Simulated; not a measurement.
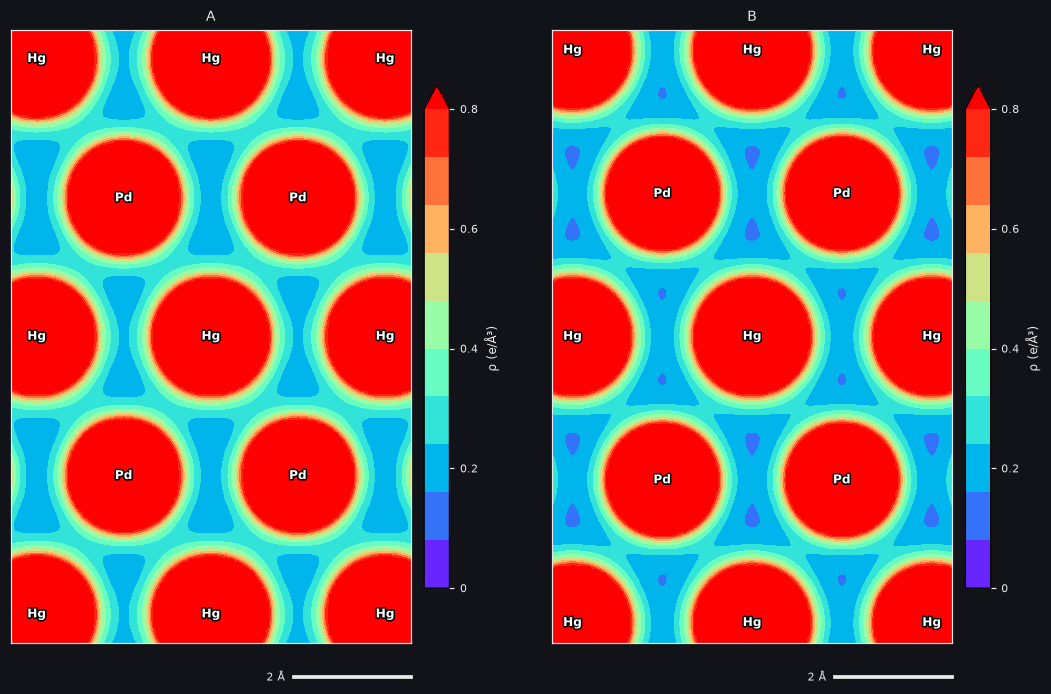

HgPd. The valence pseudo-density of two cells that differ in size, on the (011̄) plane of each (indices in the axes of the calculation cell), at one length scale and on one colour scale; one has 16.4 and the other 18.0 Å³ an atom.

These are results of DFT r2SCAN, scalar-relativistic, plane waves, PAW, not measurements.

In a PAW calculation such maps are meaningful between the atoms, not at the nuclei.

Which panel shows the smaller cell, and what does the compression change?

Answer. Panel A is the smaller cell, by 9 % in volume. From the larger cell to the smaller, the shortest Pd–Pd contact goes from 3.07 to 2.98 Å, and the density at its midpoint from 0.18 to 0.21 e/Å³; Hg–Hg goes from 3.07 to 2.98 Å, and the density at its midpoint from 0.2 to 0.22 e/Å³; Hg–Pd goes from 2.89 to 2.80 Å, and the density at its midpoint from 0.25 to 0.29 e/Å³; the pressure goes from −3.5 to 10 GPa.

Cost: of two timed runs behind this (r2SCAN fixed-volume relaxation; inputs of 2 atoms), the shorter needed 46 s of wall time and the longer 47 s, on one thread (processor not recorded). The program was a development build.
